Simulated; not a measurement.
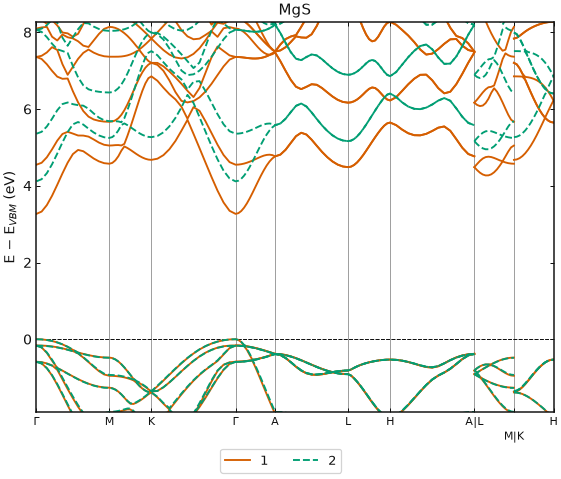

Band structures of wurtzite MgS, space group P6_3mc, 4 atoms in the cell (a = 4.035 Å, c = 6.432 Å (hexagonal axes)), by two methods on the same cell. Each is counted from its own valence-band top.

Which curve is which? The methods: PBEsol, r2SCAN.

Answer. 1 is PBEsol; 2 is r2SCAN. PBEsol gives a gap of 3.27 eV along the path and r2SCAN gives a gap of 4.12 eV along the path.

Settings. PBEsol: built-in PAW, no spin polarisation, no spin-orbit coupling, 8×8×4 k mesh, 420 eV cutoff, Fermi-Dirac smearing of 0.05 eV. r2SCAN: built-in PAW, no spin polarisation, no spin-orbit coupling, 8×8×4 k mesh, 500 eV cutoff, Fermi-Dirac smearing of 0.05 eV.

The PAW data sets were made with another functional. LDA, GGA and most meta-GGA functionals understate gaps. The usual form of MgS is rocksalt.

Wall-clock times with 4 atoms in the input: PBEsol band structure, 11 s; r2SCAN band structure, 19 s. They ran on one thread of Intel Xeon at 2.3 GHz. Each time covers all that its run computed. The hosts were shared, and the program was a development build.
